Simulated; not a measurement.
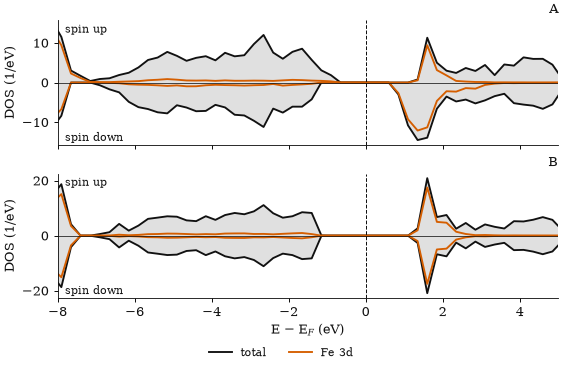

Spin-resolved densities of states of FeBiO3, space group R3c, 20 atoms in the cell, a database entry, rescaled, in two magnetic states on the same cell (spin down negative; each from its own Fermi level). Computed with an electronic-structure code: DFT with PBE, PAW plane waves, U = 5.68 eV, J = 0.94 eV on Fe d, spin-polarised, 3×3×4 k mesh, 420 eV cutoff, Gaussian smearing of 0.029 eV.

**Which panel is which state: antiferromagnetic and ferrimagnetic?**

A is ferrimagnetic (net moment 10.0 μB, local moments 18.7 μB in all, gap 1.55 eV); B is antiferromagnetic (net moment 0.0 μB, local moments 17.6 μB in all, gap 2.51 eV). Unequal spin channels mark a net moment; equal ones mean that moments cancel or are absent.

**Which of these states is lowest in energy?**

The antiferromagnetic one; the ferrimagnetic state lies 24 meV an atom higher. Other orders weren't compared here.

Spin-orbit coupling is left out, which matters for Bi.

Time and hardware: of two timed runs behind this (inputs of 20 atoms), the shorter took 57 s of wall time and the longer 60 s, on 4 threads (processor not recorded). The program was a development build.
